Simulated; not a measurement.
**SnSe$_{2}$: geometry relaxation**

SnSe$_{2}$ (P-3m1, 3 atoms in the cell), computed with DFT PBE+D3(BJ), scalar-relativistic, plane waves, PAW, no spin polarisation.

The structure derives from an entry of the Crystallography Open Database.

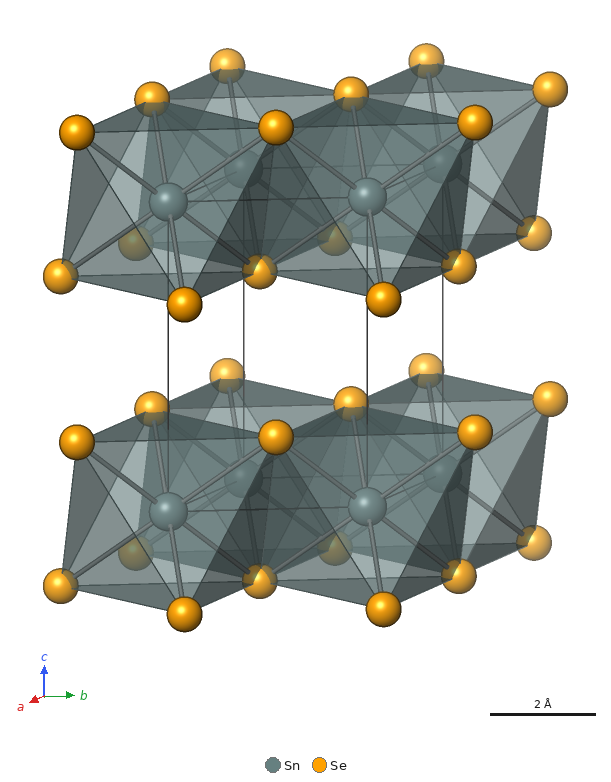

*The input geometry (polyhedral view of the cell of the calculation, seen slightly off an axis; polyhedra are completed across the faces of the cell).*

Results in brief:

- outcome: converged
- space group (tolerance 0.01 Å): P-3m1 (164)
- electrons treated: 46
- free energy: −16964.4228 eV
- Fermi energy: 8.585 eV
- gap on the k-point mesh: 0.35 eV
- pressure: 0.01 GPa
- final volume: 76.73 Å³
- largest force (length of the vector) at the end: under 0.001 eV/Å
- final cell: a = 3.839 Å, b = 3.839 Å, c = 6.012 Å, α = 90.00°, β = 90.00°, γ = 120.00°
- hardware: 4 threads of Intel Xeon (Granite Rapids), 32 GiB of memory available, shared host
- wall time: 3.9 s (CPU time 14 s)
- peak memory: 0.56 GiB

Input:
```yaml
crystal:
  lattice:
    - [3.8390485953, 0.0, 0.0]
    - [-1.9195242977, 3.3247136098, 0.0]
    - [0.0, 0.0, 6.0116311052]
  atoms:
    - { symbol: Sn, position: [0.0, 0.0, 0.0] }
    - { symbol: Se, position: [0.3333333333, 0.6666666667, 0.2651529963] }
    - { symbol: Se, position: [0.6666666667, 0.3333333333, 0.7348470037] }
basis:
  ecutwfc: 420
kpoints:
  mp_grid: { grid: [12, 12, 6] }
hamiltonian:
  xc: pbe
  dispersion: d3bj
scf:
  occupations: { method: gaussian, width: 0.02 }
output:
  forces: true
  stress: true
  eigenvalues: true
  write_density: true
  write_potential: true
  elf: true
  volumetric_format: npy
relax:
  adjacent_minimum: "off"
  f_tol: 0.005
  max_steps: 80
  cell: { stress_tol: 0.05 }
```

Launched with:
```bash
dft run input.yaml --threads 4 --pin off --max-ram 10240MiB --backend cpu --events-out ev --progress --plain --runs-dir out
```

The program's output:
```
Engine: dft, x86_64-unknown-linux-gnu
Pseudopotentials: kind: paw
Pseudopotential: Sn, paw, valence charge 14, recommended cutoff 420 eV (normal), Sn.paw
Pseudopotential: Se, paw, valence charge 16, recommended cutoff 420 eV (normal), Se.paw
Functional definition: PBE
  parameter kappa = 0.804
  parameter beta = 0.06672455060314922
  exchange = pbe_x(kappa = kappa, mu = beta*pi^2/3)
  correlation = pbe_c(beta = beta)
Crystal: 3 atoms, lattice volume = 76.731 Å³
Basis set: ecut = 420 eV, 1485 PW (Γ), exchange–correlation on 54×54×90 points (8 copies of the dense FFT grid, shifted against one another)
Bands: 28, of which v1, the nominal top of the filled ones, is band 23 counted from 1 (22 counted from 0)
Symmetry: 12 space group operations
Space group: P-3m1 (ITA 164), of the structure as read, at distance tolerance 4.2e-5 Å
k-points: 100 of 864
Non-local potential: Sn, projectors of the file, l = 0: 2, l = 1: 2, l = 2: 2, l = 3: 2
Non-local potential: Se, projectors of the file, l = 0: 2, l = 1: 2, l = 2: 3, l = 3: 1
PAW form: soft (Blöchl's): semilocal exchange-correlation on the pseudo side does not see the compensation charge
PAW one-centre angular grid: Sn, 590 points (default); XC on 64 Gauss nodes
PAW one-centre angular grid: Se, 590 points (default); XC on 64 Gauss nodes
Initial density: superposition of atomic densities (neutral atoms: chi_scale 0, normalization atom), corrected by the library's trained network
Initial wavefunctions: pseudopotential atomic-orbital guess
Functional: x = pbe(κ = 0.804, μ = 0.2195149727645171), c = pbe(β = 0.06672455060314922)
SCF iter   1: F=—  HF=-16964.423819 eV  |F-HF|=—  |Δ(HF+E_count)|=         —  Δρ=1.70e-3  dr2=2.83e-3  ethr=1.77e-3  ⟨swp⟩=6.9  Hψ=12670  notcnv=0
preconditioner: auto → Resta (q_TF=auto, 2.505 Å⁻¹)  ε∞=2.8  [insulator: Δε(μ)=0.368 eV  Ē_g=16.018 eV  σ=0.020 eV  W_gap=1.00  n_scr=22 (ndim 8)  ℏωp=21.6 eV  f_vac=0.043  D(μ)=0.00/eV (n_scr^D=0)  ε∞_Penn≈2.8]
SCF iter   2: F=—  HF=-16964.422648 eV  |F-HF|=—  |Δ(HF+E_count)|=   1.17e-3  Δρ=7.52e-4  dr2=3.23e-4  ethr=6.16e-6  ⟨swp⟩=2.2  Hψ=6046  notcnv=0  defer=100
SCF iter   3: F=—  HF=-16964.422729 eV  |F-HF|=—  |Δ(HF+E_count)|=   8.08e-5  Δρ=3.62e-4  dr2=6.68e-5  ethr=7.02e-7  ⟨swp⟩=2.0  Hψ=4995  notcnv=0  defer=100
SCF iter   4: F=—  HF=-16964.422774 eV  |F-HF|=—  |Δ(HF+E_count)|=   4.54e-5  Δρ=9.86e-5  dr2=5.58e-6  ethr=1.45e-7  ⟨swp⟩=2.0  Hψ=3490  notcnv=0  defer=100
SCF iter   5: F=—  HF=-16964.422779 eV  |F-HF|=—  |Δ(HF+E_count)|=   5.07e-6  Δρ=2.13e-5  dr2=4.42e-7  ethr=1.21e-8  ⟨swp⟩=2.2  Hψ=3707  notcnv=0  defer=100
SCF iter   6: F=-16964.422780 eV  HF=-16964.422780 eV  |F-HF|=5.88e-8  |Δ(HF+E_count)|=   5.32e-7  Δρ=6.84e-6  dr2=4.75e-8  ethr=2.17e-10  ⟨swp⟩=12.6  Hψ=22298  notcnv=0
SCF 1 converged in 6 iterations: F = -16964.422780 eV  dr2 = 4.75e-8
  Residual-converged pass: ⟨swp⟩=1.0  Hψ=3200  notcnv=0  max |occ|·‖R‖ = 7.1e-9 eV (tolerance 1.0e-8 eV)  dr2=4.75e-8  dr2_onsite=1.83e-8  max |Δocc| = 2.8e-43
  greatest PAW one-centre occupation: 1.000 electrons in one spin orbital (limit 2), on the Se atom at site 2 (counted from 0), in its partial waves of l = 2
relax step   1: F+E_penalty+E_count = -16964.42277997 eV  Δ(F+E_penalty+E_count) = +0.000e0 eV  max|allowed force component| = 4.132e-4 eV/Å  Δτ_max = 0.0000 Å  P = +0.006 GPa  Ω = 76.731 Å³  (6 SCF iters, dr2 threshold 1.00e-7 eV, accepted)
Initial density: handed on by an earlier stage of this run
Initial wavefunctions: pseudopotential atomic-orbital guess (no wavefunctions were taken with the density)
iter 1 solved again at ethr=1.20e-7 eV; its pass at ethr=3.10e-3 eV (dr2=5.51e-5 eV) is discarded
SCF iter   1: F=—  HF=-16964.422775 eV  |F-HF|=—  |Δ(HF+E_count)|=         —  Δρ=6.86e-6  dr2=4.82e-8  ethr=1.20e-7  ⟨swp⟩=3.1  Hψ=20149  notcnv=0
preconditioner: auto → Resta (q_TF=auto, 2.505 Å⁻¹)  ε∞=2.8  [insulator: Δε(μ)=0.350 eV  Ē_g=16.037 eV  σ=0.020 eV  W_gap=1.00  n_scr=22 (ndim 8)  ℏωp=21.6 eV  f_vac=0.045  D(μ)=0.00/eV (n_scr^D=0)  ε∞_Penn≈2.8]
SCF iter   2: F=—  HF=-16964.422780 eV  |F-HF|=—  |Δ(HF+E_count)|=   4.62e-6  Δρ=4.47e-6  dr2=1.71e-8  ethr=1.05e-10  ⟨swp⟩=2.3  Hψ=5101  notcnv=0
SCF iter   3: F=—  HF=-16964.422780 eV  |F-HF|=—  |Δ(HF+E_count)|=   3.65e-8  Δρ=1.95e-6  dr2=4.37e-9  ethr=3.71e-11  ⟨swp⟩=2.0  Hψ=3545  notcnv=0
SCF iter   4: F=—  HF=-16964.422780 eV  |F-HF|=—  |Δ(HF+E_count)|=   1.14e-8  Δρ=3.44e-7  dr2=7.40e-11  ethr=9.51e-12  ⟨swp⟩=2.0  Hψ=3600  notcnv=0
SCF iter   5: F=-16964.422780 eV  HF=-16964.422780 eV  |F-HF|=1.09e-11  |Δ(HF+E_count)|=  1.86e-10  Δρ=6.91e-8  dr2=7.06e-12  ethr=1.00e-12  ⟨swp⟩=6.0  Hψ=12737  notcnv=0
SCF 2 converged in 5 iterations: F = -16964.422780 eV  dr2 = 7.06e-12
relax step   2: F+E_penalty+E_count = -16964.42278000 eV  Δ(F+E_penalty+E_count) = -3.112e-8 eV  max|allowed force component| = 4.494e-4 eV/Å  Δτ_max = 0.0000 Å  P = +0.006 GPa  Ω = 76.731 Å³  stress off target by 1.42e-2 GPa  SCF on the basis re-selected at this cell (its energy is not comparable with the rows above)  (5 SCF iters)
```

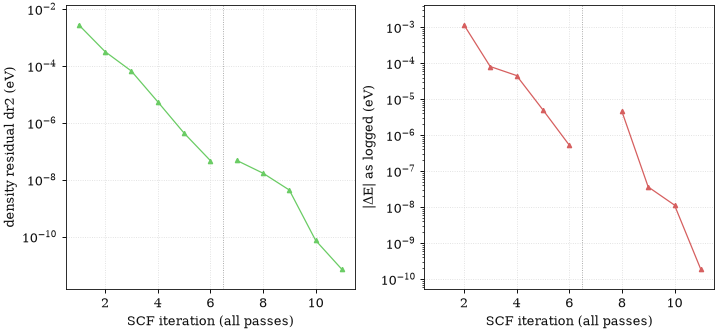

*Convergence of the self-consistent field: density residual dr2 and size of the energy change against the SCF iteration. The dotted lines part the SCF passes of the relaxation: geometry steps, rejected trials and re-solves on a re-selected basis.*

The passes take 6 and 5 iterations.

```
basis re-selected at this cell: Δ(F+E_penalty+E_count) = -3.112e-8 eV, ΔP = -0.000 GPa vs the last step (what re-selecting the basis moved, of the pressure what is left beyond the Pulay correction that the steps carried, after the strain that the cell walked since its last selection, with what the two solves' SCF thresholds leave and, on support functions, any second-order correction that the steps lacked; it is no measure of the basis error at this ecutwfc). This SCF's stress stands 1.42e-2 GPa from its target on what of the cell is left free (relax.cell.stress_tol is 5.00e-2 GPa) and its largest allowed force component is 4.49e-4 eV/Å (relax.f_tol is 5.00e-3 eV/Å): within both
SCF converged after 5 iterations
Free energy (F): -16964.422780 eV
Harris-Foulkes:  -16964.422780 eV  (|F-HF|=1.09e-11)
Internal energy: -16964.422780 eV  (E = F + TS)
E sigma→0 (E₀):  -16964.422780 eV
Fermi energy:    8.585089 eV
--- Per-component energies (eV) ---
  E_band       = -851.939863
  E_kinetic    = 424.413308
  E_local      = -5861.596815  (includes V_loc(G=0)·N_el)
  E_nonlocal   = -1222.348392
  E_hartree    = 3011.741117
  E_xc         = -589.720775
  E_vxc        = -291.168750  (∫ρ·V_xc dr)
  E_paw        = -7963.602564  (= ΣΔE_a)
  E_vpaw       = 75.279809  (= ΣTr[D̂ρ^β])
  E_aug_tail   = -0.001203  (compensation charges beyond the density's cutoff)
  E_ewald      = -4762.215414
  E_disp       = -1.092042  (pairwise vdW)
  E_smearing   = -0.000000  (= −TS)
  E_closure    = -0.000000  (closes the sum)
  Σ components = -16964.422780   (vs F -16964.422780, Δ=0.00e0)
--- Forces (eV/Å), atoms counted from 1 ---
  atom   1  Sn     0.00000000     0.00000000     0.00000000
  atom   2  Se    -0.00000000    -0.00000000    -0.00044944
  atom   3  Se     0.00000000     0.00000000     0.00044944
  max |Σ_I F_I| component: 4.63e-18 eV/Å
--- Stress (GPa, compression-positive) ---
        0.014206      -0.000000      -0.000000
       -0.000000       0.014206      -0.000000
       -0.000000      -0.000000      -0.010890
  P = ⅓ Tr σ = 0.0058 GPa (0.058 kbar)
--- Band table (eV; the first three rows and the last of 100) ---
  k-point 0: bands = ["-38.6021", "-38.6021", "-38.6021", "-38.6021", "-38.5820", "-38.5820", "-38.5812", "-38.5812", "-38.5737", "-38.5735", "-13.0031", "-13.0031", "-12.9697", "-12.9583", "-12.9583", "-5.5465", "-3.8483", "1.9005", "7.6732", "7.6732", "7.8389", "7.8389", "8.2683", "9.0993", "11.3170", "12.8803", "12.8803", "16.4725"]
  k-point 1: bands = ["-38.6021", "-38.6021", "-38.6021", "-38.6021", "-38.5819", "-38.5819", "-38.5813", "-38.5813", "-38.5737", "-38.5735", "-13.0031", "-13.0031", "-12.9696", "-12.9583", "-12.9583", "-5.4895", "-3.9668", "2.1317", "7.4705", "7.6055", "7.6055", "7.9295", "7.9295", "9.7546", "11.3136", "12.7789", "12.7789", "16.4209"]
  k-point 2: bands = ["-38.6021", "-38.6021", "-38.6021", "-38.6021", "-38.5818", "-38.5818", "-38.5814", "-38.5814", "-38.5736", "-38.5735", "-13.0031", "-13.0031", "-12.9695", "-12.9583", "-12.9583", "-5.3473", "-4.2240", "2.6695", "6.4472", "7.5328", "7.5328", "8.0496", "8.0496", "10.4537", "11.2648", "12.5878", "12.5878", "15.9837"]
  k-point 99: bands = ["-38.6018", "-38.6018", "-38.6018", "-38.6018", "-38.5819", "-38.5817", "-38.5817", "-38.5815", "-38.5733", "-38.5733", "-13.0167", "-13.0167", "-12.9586", "-12.9586", "-12.9406", "-3.5578", "-3.5578", "1.0830", "4.0715", "4.0715", "4.5389", "7.9785", "7.9785", "10.5904", "12.5768", "12.5768", "14.0593", "16.5233"]
--- Relaxed structure (1 steps of the walk, 1 accepted, 1 SCFs on fresh bases) ---
  F+E_penalty+E_count = -16964.42278000 eV   max|allowed force component| = 4.494e-4 eV/Å   (the final SCF, on the basis selected at the relaxed cell)
  cell:  # Å, volume = 76.7309 Å³
    - [3.8390485952464424, 2.886761727302316e-11, 0.0]
    - [-1.9195242976482212, 3.3247136098319485, 0.0]
    - [0.0, 0.0, 6.0116311052]
  atoms:
    - { symbol: Sn, position: [0.0, 0.0, 0.0] }
    - { symbol: Se, position: [0.3333333333333333, 0.6666666666666667, 0.2651529963] }
    - { symbol: Se, position: [0.6666666666666666, 0.33333333333333337, 0.7348470037000001] }
```

Trajectory as extended XYZ (Å, eV, eV/Å), 2 frames, from step=1 to step=2:
```
3
Lattice="3.8390 0.0000 0.0000 -1.9195 3.3247 0.0000 0.0000 0.0000 6.0116" Properties=species:S:1:pos:R:3:forces:R:3 step=1 energy=-16964.42278 pressure_GPa=0.01
Sn    0.0000    0.0000    0.0000    0.0000   0.0000   0.0000
Se    0.0000    2.2165    1.5940    0.0000   0.0000  -0.0004
Se    1.9195    1.1082    4.4176    0.0000   0.0000   0.0004
3
Lattice="3.8390 0.0000 0.0000 -1.9195 3.3247 0.0000 0.0000 0.0000 6.0116" Properties=species:S:1:pos:R:3:forces:R:3 step=2 energy=-16964.42278 pressure_GPa=0.01
Sn    0.0000    0.0000    0.0000    0.0000   0.0000   0.0000
Se    0.0000    2.2165    1.5940    0.0000   0.0000  -0.0004
Se    1.9195    1.1082    4.4176    0.0000   0.0000   0.0004
```

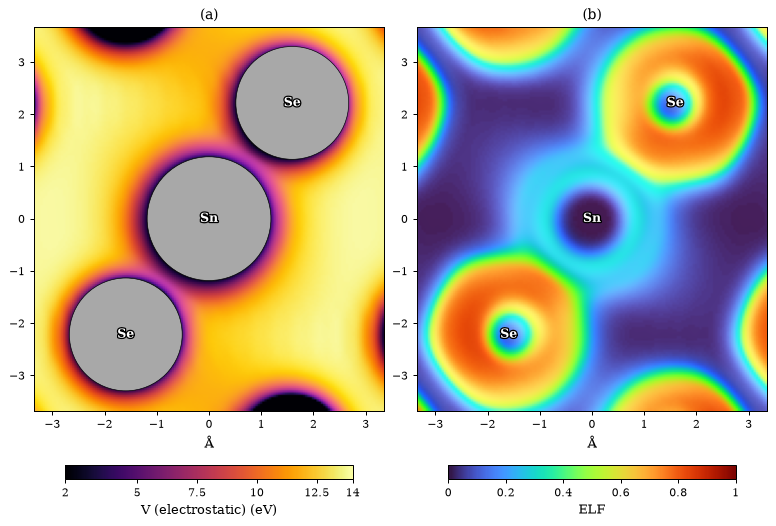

*(a) electrostatic potential energy of an electron; (b) electron localisation function on the (110) plane of the conventional cell. Grey discs, where drawn, cover atomic cores.*

Sn–Se (2.73 Å): the ELF is about 0.60 at the midpoint. Outside the cores the potential energy rises away from the atoms and is highest about 2.6 Å from the nearest atoms; outside the discs it spans about 11 eV, and its zero is arbitrary. The fields are those of the smooth PAW valence density.

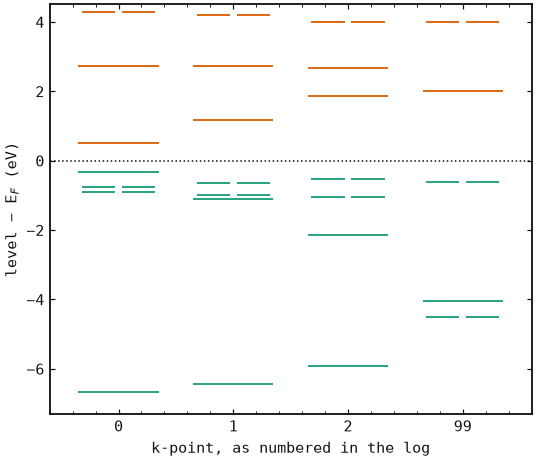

*Kohn–Sham levels near the Fermi level (dotted) at the few k-points that the log prints; levels within 0.02 eV of each other stand side by side.*

Among these points the highest filled and lowest empty levels are 0.83 eV apart; the gap on the full mesh, 0.35 eV, has an edge at a point that isn't printed.
